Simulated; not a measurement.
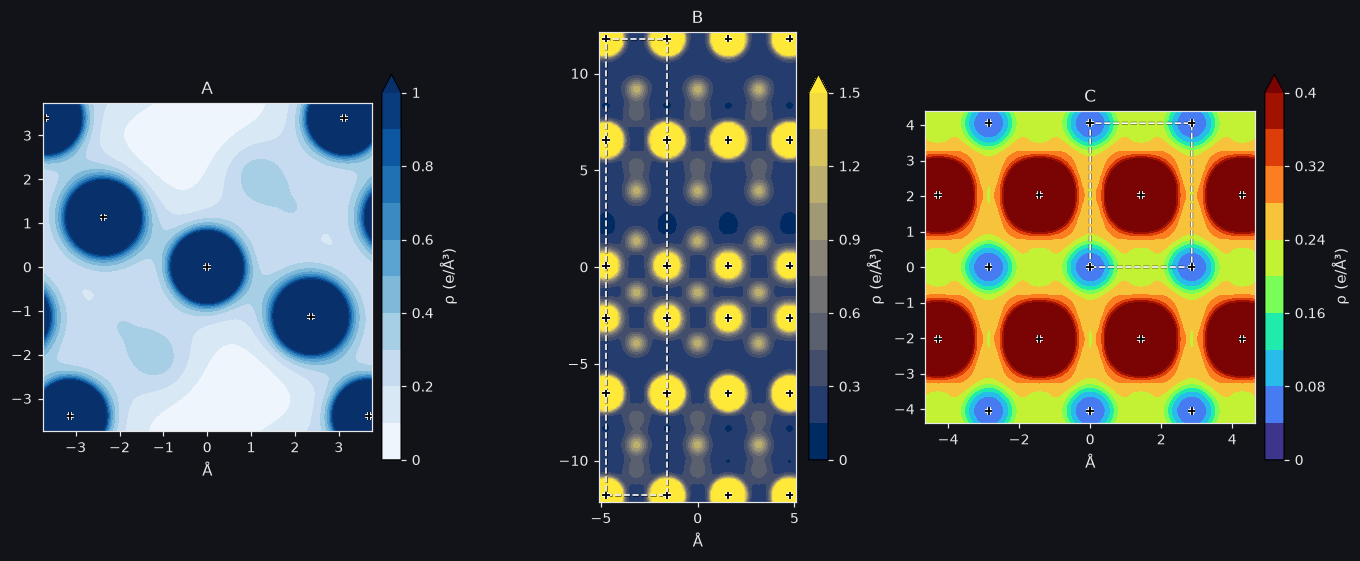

The valence charge density (pseudo) of 3 systems, each on a plane through atoms (crosses mark nuclei in the plane).

The calculation used DFT PBEsol, scalar-relativistic, plane waves, PAW.

System 1: AlNi, the (101) plane of the standardised cell. Space group P4/mmm; a cell that goes back to a database of computed crystals (as listed there, or changed since), not necessarily the ambient phase; computed without spin polarisation.

```
Al Ni
1.0
     2.02133   -2.02135    0.00000
     2.02133    2.02135    0.00000
     0.00000    0.00000    2.86941
Al Ni
1 1
Direct
  0.00000 0.00000 0.00000
  0.50000 0.50000 0.50000
```

System 2: CoSn, the (111) plane of the conventional cell. Space group P6/mmm; a structure from a database of computed crystals, not necessarily the ambient phase; changed on purpose from its base cell (volume × 1.06, shape and atoms relaxed); computed pressure about −7 GPa in this cell; computed without spin polarisation.

```
CELL_PARAMETERS angstrom
5.32209 0.00000 0.00000
-2.66104 4.60906 0.00000
0.00000 0.00000 4.25023
ATOMIC_POSITIONS crystal
Co 0.00000 0.50000 0.00000
Co 0.50000 0.50000 0.00000
Co 0.50000 0.00000 0.00000
Sn 0.66667 0.33333 0.50000
Sn 0.33333 0.66667 0.50000
Sn 0.00000 0.00000 0.00000
```

System 3: Hf₃N₂, the (010) plane of the conventional cell. Space group R3m; a cell that goes back to a database of computed crystals (as listed there, or changed since), not necessarily the ambient phase.

```cif
data_structure
_symmetry_space_group_name_H-M 'P 1'
_symmetry_Int_Tables_number 1
_cell_length_a 3.1633
_cell_length_b 3.1633
_cell_length_c 23.5970
_cell_angle_alpha 90.000
_cell_angle_beta 90.000
_cell_angle_gamma 120.000
_cell_volume 204.48
loop_
_atom_site_label
_atom_site_type_symbol
_atom_site_fract_x
_atom_site_fract_y
_atom_site_fract_z
_atom_site_occupancy
Hf1 Hf 0.66667 0.33333 0.33257 1
Hf2 Hf 0.33333 0.66667 0.66590 1
Hf3 Hf 0.00000 0.00000 0.99923 1
Hf4 Hf 0.66667 0.33333 0.11034 1
Hf5 Hf 0.33333 0.66667 0.44367 1
Hf6 Hf 0.00000 0.00000 0.77701 1
Hf7 Hf 0.00000 0.00000 0.22261 1
Hf8 Hf 0.66667 0.33333 0.55594 1
Hf9 Hf 0.33333 0.66667 0.88928 1
N1 N 0.33333 0.66667 0.05414 1
N2 N 0.00000 0.00000 0.38747 1
N3 N 0.66667 0.33333 0.72080 1
N4 N 0.33333 0.66667 0.16925 1
N5 N 0.00000 0.00000 0.50258 1
N6 N 0.66667 0.33333 0.83592 1
```

Question: Match each panel to its system.

Answer: Panel A is system 2, CoSn: the plane holds Co and Sn. Co–Sn (2.62 Å): the density is about 0.34 e/Å³ at the midpoint. Panel B is system 3, Hf₃N₂: the plane holds Hf and N. Hf–Hf (3.16 Å): ρ at the midpoint is about 0.19 e/Å³. Panel C is system 1, AlNi: the plane holds Al and Ni. Al–Ni (2.48 Å): ρ at the midpoint is about 0.31 e/Å³.

Wall times: PBEsol fixed-volume relaxation (6 atoms), 38 s on one thread of Intel Xeon 6975P-C (Granite Rapids); PBEsol cell relaxation (2 runs, 2 to 5 atoms), 1.9 to 14 min each on one thread of Intel Xeon Platinum 8259CL (Skylake/Cascade Lake). Launch command: `dft run input.yaml --threads 1 --pin off --max-ram 2560MiB --backend cpu --events-out ev --progress --plain --runs-dir out`. The times give a sense of scale, and aren't a controlled comparison. The hosts were shared, and the program was a development build.
